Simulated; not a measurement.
## MoS$_{2}$: 6 runs along one coordinate

System: MoS$_{2}$ (P-6m2, 3 atoms in the cell).
Method: DFT PBE+D3(BJ), scalar-relativistic, plane waves, PAW, no spin polarisation.

The 6 runs differ only in the geometry, by an even scaling of the cell at fixed fractional positions. The structure derives from a Materials Project entry.

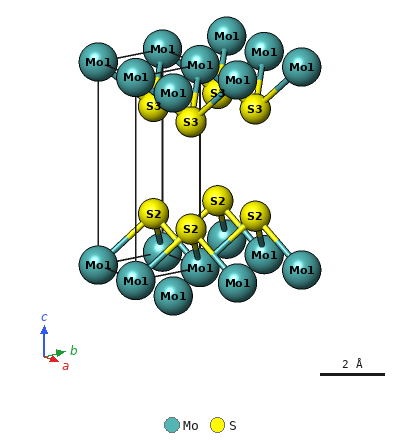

Figure 1. The structure of run 4 (ball-and-stick view of the cell of the calculation, repeated 2 × 2 × 1, seen slightly off an axis; atoms are numbered from 1 in the order of the input).

**Input of run 4**
```yaml
crystal:
  lattice:
    - [3.2482853719, 0.0, 0.0]
    - [-1.624142686, 2.8130976508, 0.0]
    - [0.0, 0.0, 6.4965707437]
  atoms:
    - { symbol: Mo, position: [0.0, 0.0, 0.0] }
    - { symbol: S, position: [0.3333333333, 0.6666666667, 0.2357940733] }
    - { symbol: S, position: [0.3333333333, 0.6666666667, 0.7642059267] }
basis:
  ecutwfc: 420
kpoints:
  mp_grid: { grid: [12, 12, 6] }
hamiltonian:
  xc: pbe
  dispersion: d3bj
scf:
  occupations: { method: gaussian, width: 0.05 }
output:
  forces: true
  stress: true
  eigenvalues: true
```

Command:
```bash
dft run input.yaml --threads 1 --pin off --max-ram 2048MiB --backend cpu --events-out ev --progress --plain --runs-dir out
```

Lattice vectors (Å) and fractional positions of run 4:
```
   3.248285    0.000000    0.000000
  -1.624143    2.813098    0.000000
   0.000000    0.000000    6.496571
Mo  0.000000  0.000000  0.000000
S   0.333333  0.666667  0.235794
S   0.333333  0.666667  0.764206
```

Run 2 differs from it as follows:
```diff
-    - [3.2482853719, 0.0, 0.0]
-    - [-1.624142686, 2.8130976508, 0.0]
-    - [0.0, 0.0, 6.4965707437]
+    - [3.1627153129, 0.0, 0.0]
+    - [-1.5813576565, 2.7389918059, 0.0]
+    - [0.0, 0.0, 6.3254306258]
```

**Results, with one run withheld**

```csv
run,volume per atom (Å³),"free energy per atom, from the lowest run given (meV)",pressure (GPa),gap on the mesh (eV)
1,16.743,162.30,24.69,0.57
2,18.265,?,?,?
3,19.026,0.00,0.66,0.60
4,19.788,9.49,−4.47,0.60
5,20.549,40.87,−8.60,0.60
6,21.310,89.86,−11.91,0.60
```

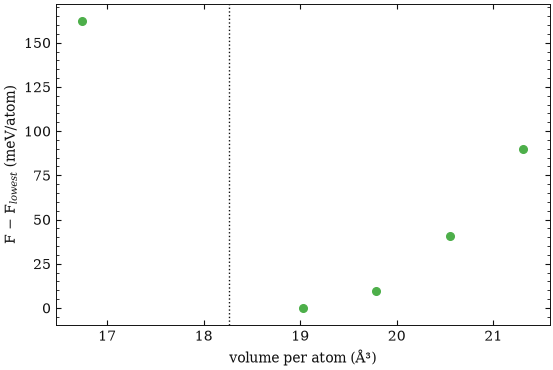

Figure 2. Free energy per atom of the runs given; the dotted line marks run 2.

Fit the runs given and predict run 2.

A cubic polynomial in V^(−2/3) (the Birch–Murnaghan form), fitted to the 5 runs given, misses them by at most 0.01 meV per atom. With x = V^(−2/3) − 0.13864 Å⁻², it reads F = 1.2808 − 2361.8 x + 9.5022e+05 x² + 1.425e+06 x³ (meV per atom). At run 2 it gives 17.64 meV per atom, and the run itself gives 17.71. The slope of the fit gives a pressure −dF/dV of 7.00 GPa there, and the run prints 7.02 GPa. The fit has its minimum at 19.115 Å³ per atom, where V d²F/dV² gives 139 GPa. Cell shape and fractional positions are held, so this is the stiffness under even scaling; the relaxed bulk modulus wasn't computed and can be far lower in a crystal of layers, chains or molecules like this one. The gap on the mesh lies between 0.57 eV (run 1) and 0.60 eV (run 4); run 2 has 0.60 eV. These are gaps of this functional on this mesh, which can miss the band edges; they aren't the measured gap.

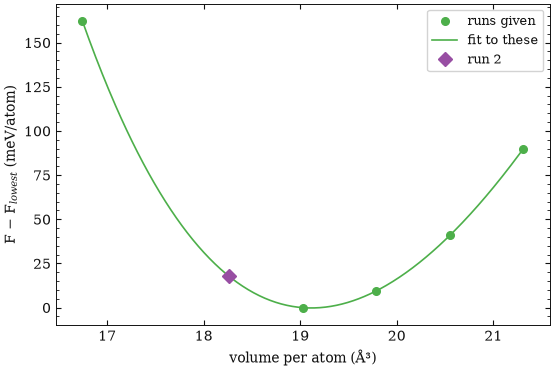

Figure 3. The fit and the withheld run.

**Output, shortened to warnings, some set-up lines, iterations and results (run 2)**
```
Basis set: ecut = 420 eV, 1053 PW (Γ), exchange–correlation on 48×48×90 points (8 copies of the dense FFT grid, shifted against one another)
Symmetry: 12 space group operations
k-points: 76 of 864 (time reversal used)
Initial density: superposition of atomic densities (neutral atoms: chi_scale 0, normalization atom), corrected by the library's trained network
[...]
SCF iter   1: F=—  HF=-6763.835993 eV  |F-HF|=—  |Δ(HF+E_count)|=         —  Δρ=5.58e-3  dr2=6.04e-3  ethr=1.77e-3  ⟨swp⟩=6.0  Hψ=7198  notcnv=0
SCF iter   2: F=—  HF=-6763.841132 eV  |F-HF|=—  |Δ(HF+E_count)|=   5.14e-3  Δρ=3.75e-3  dr2=1.03e-2  ethr=2.32e-5  ⟨swp⟩=2.0  Hψ=2859  notcnv=0
SCF iter   3: F=—  HF=-6763.841521 eV  |F-HF|=—  |Δ(HF+E_count)|=   3.89e-4  Δρ=2.65e-3  dr2=5.33e-3  ethr=2.32e-5  ⟨swp⟩=2.0  Hψ=2119  notcnv=0
SCF iter   4: F=—  HF=-6763.841972 eV  |F-HF|=—  |Δ(HF+E_count)|=   4.51e-4  Δρ=1.13e-3  dr2=7.82e-4  ethr=2.05e-5  ⟨swp⟩=1.0  Hψ=1295  notcnv=0
SCF iter   5: F=—  HF=-6763.842134 eV  |F-HF|=—  |Δ(HF+E_count)|=   1.62e-4  Δρ=2.67e-4  dr2=3.20e-5  ethr=3.01e-6  ⟨swp⟩=2.1  Hψ=1499  notcnv=0
SCF iter   6: F=—  HF=-6763.842107 eV  |F-HF|=—  |Δ(HF+E_count)|=   2.72e-5  Δρ=4.11e-5  dr2=5.05e-7  ethr=1.23e-7  ⟨swp⟩=2.1  Hψ=1811  notcnv=0
SCF iter   7: F=-6763.842108 eV  HF=-6763.842108 eV  |F-HF|=5.52e-9  |Δ(HF+E_count)|=   8.05e-7  Δρ=4.90e-6  dr2=1.92e-8  ethr=3.85e-10  ⟨swp⟩=6.6  Hψ=6487  notcnv=0
SCF 1 converged in 7 iterations: F = -6763.842108 eV  dr2 = 1.92e-8
SCF converged after 7 iterations
Free energy (F): -6763.842108 eV
Harris-Foulkes:  -6763.842108 eV  (|F-HF|=5.52e-9)
Internal energy: -6763.842108 eV  (E = F + TS)
E sigma→0 (E₀):  -6763.842108 eV
Fermi energy:    11.075638 eV
--- Per-component energies (eV) ---
  E_band       = -167.865266
  E_kinetic    = 661.031764
  E_local      = -2196.179048  (includes V_loc(G=0)·N_el)
  E_nonlocal   = 199.640720
  E_hartree    = 864.350911
  E_xc         = -380.207005
  E_vxc        = -407.262117  (∫ρ·V_xc dr)
  E_paw        = -4401.908419  (= ΣΔE_a)
  E_vpaw       = -153.792003  (= ΣTr[D̂ρ^β])
  E_aug_tail   = 0.000036  (compensation charges beyond the density's cutoff)
  E_ewald      = -1509.330250
  E_disp       = -1.240816  (pairwise vdW)
  E_smearing   = -0.000000  (= −TS)
  E_closure    = -0.000000  (closes the sum)
  Σ components = -6763.842108   (vs F -6763.842108, Δ=0.00e0)
--- Forces (eV/Å), atoms counted from 1 ---
  atom   1  Mo     0.00000000     0.00000000    -0.00000000
  atom   2  S     -0.00000000     0.00000000     1.37441054
  atom   3  S      0.00000000     0.00000000    -1.37441054
  max |Σ_I F_I| component: 1.97e-16 eV/Å
--- Stress (GPa, compression-positive) ---
        3.557673       0.000000      -0.000000
        0.000000       3.557673       0.000000
       -0.000000       0.000000      13.950127
  P = ⅓ Tr σ = 7.0218 GPa (70.218 kbar)
```

Timing: 6 timed runs behind this (PBE+D3(BJ) single point; inputs of 3 atoms) took 5.2 to 9.9 s of wall time each (median 6 s), on one thread of AMD EPYC 7R43 (Zen 3). The hosts were shared with other jobs. The program was a development build.
